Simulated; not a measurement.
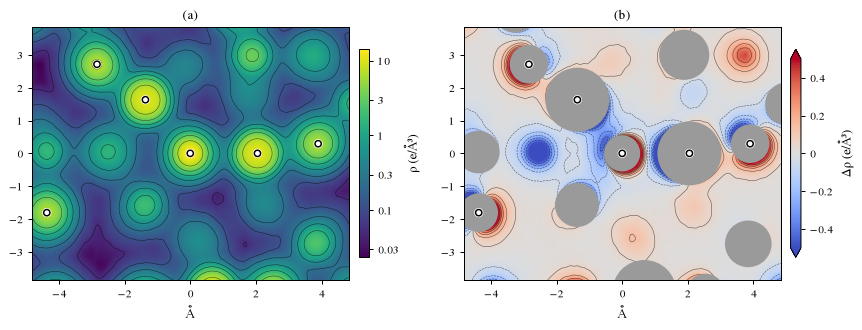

A point defect in TiO2, in a 48-site supercell (relaxed): (a) valence pseudo-density and (b) its difference from the perfect crystal, on a plane through the defect site (centre) and two of its neighbours; periodic copies of the defect may show near the edges. Circles mark nuclei; grey discs cover the cores in (b).

Host space group Pbcn; k mesh 2×2×2, Gaussian smearing of 0.05 eV; spin-polarised. Periodic copies of the defect are only 8.7 Å apart, so its states may overlap. The defect started at one place with small seeded moments; other sites and spin states weren't tried.

Theory: DFT PBE, scalar-relativistic, plane waves, PAW.

**Which defect is it: F on an oxygen site, a titanium vacancy or interstitial H?**

F on an oxygen site: the site holds an atom whose density differs from that of its host twins. Counted by group (filled d shells left out), the cell holds 1 valence electron more than the perfect one, and no moment. The electron count is odd, yet no moment remains: both spins share partly filled bands (by smearing, or filled at some k-points only), which isn't shown to be the ground state.

Run times: 5.6 min (neutral defect) and 7.9 s (perfect supercell), on 4 threads of AMD EPYC 7R13 Processor (Zen 3), with other jobs on the host.
